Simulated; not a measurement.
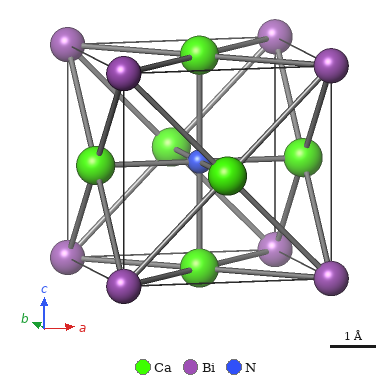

Crystal structure, ball-and-stick style, seen slightly off an axis. The outline marks the conventional unit cell.

Treated as bonds: Bi–Ca up to 4.21 Å, Ca–N up to 3.05 Å (cut-off distances).

Q: Count the atoms and give the formula.

A: Ca$_{3}$BiN. The cell holds 3 Ca, 1 Bi, 1 N, counting shared atoms by their share.

Q: What are the crystal system and the lattice centring?

A: Primitive cubic.

Q: Name the space group.

A: Pm-3m (No. 221), with Ca on 3c, Bi on 1a and N on 1b.

Q: What structure family is shown?

A: Cubic antiperovskite.

Q: How far does the bonding extend?

A: The bonds build a three-dimensional framework.

The initial geometry was a structure listed in the Materials Project. A relaxation with the program, DFT, PBEsol, plane waves, PAW gave the geometry drawn.

Run time: the PBEsol relaxation behind this (5 atoms in its input) needed 4.9 s of wall time on 4 threads of Arm Neoverse V2, with a peak memory of 0.46 GiB. The host was shared with other jobs. The program was a development build.
